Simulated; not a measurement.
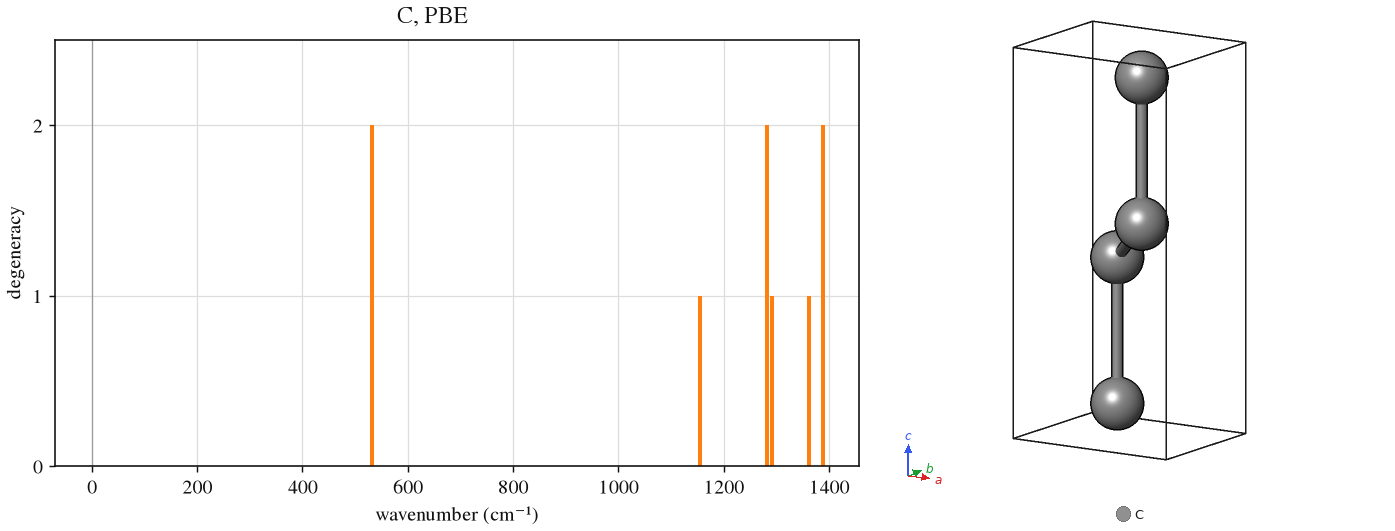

Plotted: zone-centre optical phonon frequencies (the three acoustic modes are left out) for C, space group P6_3/mmc (No. 194). The conventional cell is drawn beside the plot.

Structure:
```yaml
crystal:
  lattice:
    - [2.45244, 0.00000, 0.00000]
    - [-1.22622, 2.12387, 0.00000]
    - [0.00000, 0.00000, 4.08432]
  atoms:
    - { symbol: C, position: [0.33333, 0.66667, 0.06301] }
    - { symbol: C, position: [0.66667, 0.33333, 0.56301] }
    - { symbol: C, position: [0.33333, 0.66667, 0.43699] }
    - { symbol: C, position: [0.66667, 0.33333, 0.93699] }
```

Computed with an electronic-structure code: infrared-active and silent optical phonons at the zone centre of an insulator with atoms at rest in the given cell, intensity summed over the level, zero macroscopic field, imaginary frequencies are negative; PAW. Level: PBE, no spin polarisation.

wave cutoff 420 eV; k mesh 12×12×6; occupations fixed; pressure 35 GPa.

This calculation gives: highest mode 1387.6 cm⁻¹ and lowest optical mode 533.0 cm⁻¹.

Now the cell is expanded by 3.3 % in volume, to 5.49 Å³/atom, with shape and atoms relaxed (pressure 18 GPa against 35). How do these quantities change?

The highest mode falls from 1387.6 to 1344.5 cm⁻¹ (−3.1 %) and the lowest optical mode falls from 533.0 to 530.6 cm⁻¹ (−0.5 %). The shift of the highest mode amounts to a Grüneisen parameter of 0.98.

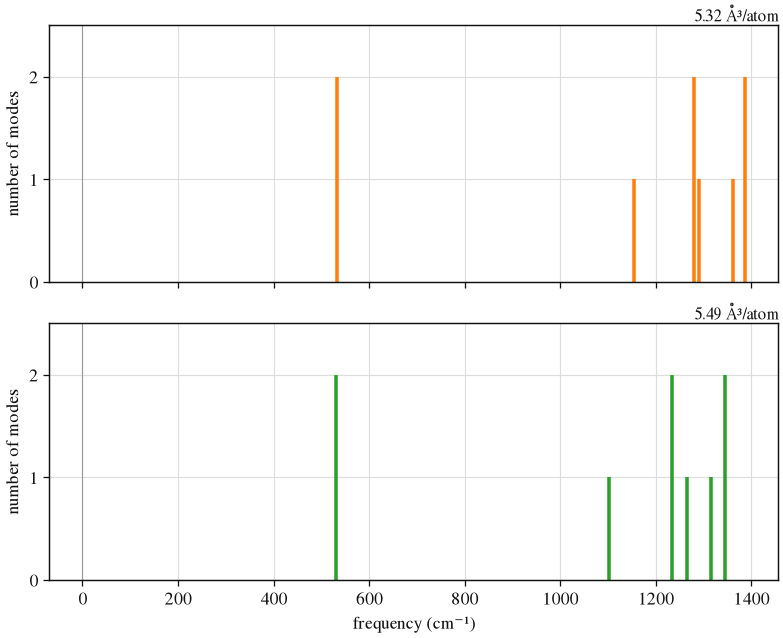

The two results together.

For both, limits of the calculation: response not fully shown to be converged on the k mesh.

Run times: of two timed runs behind this (PBE phonon), the shorter took 20 s of wall time and the longer 21 s, on one thread of AMD EPYC 9R45 (Zen 5). Launch command: `dft run input.yaml --threads 1 --pin off --max-ram 3072MiB --backend cpu --events-out ev --progress --plain --runs-dir out`. The hosts were shared, so the times are rough. The program was a development build.
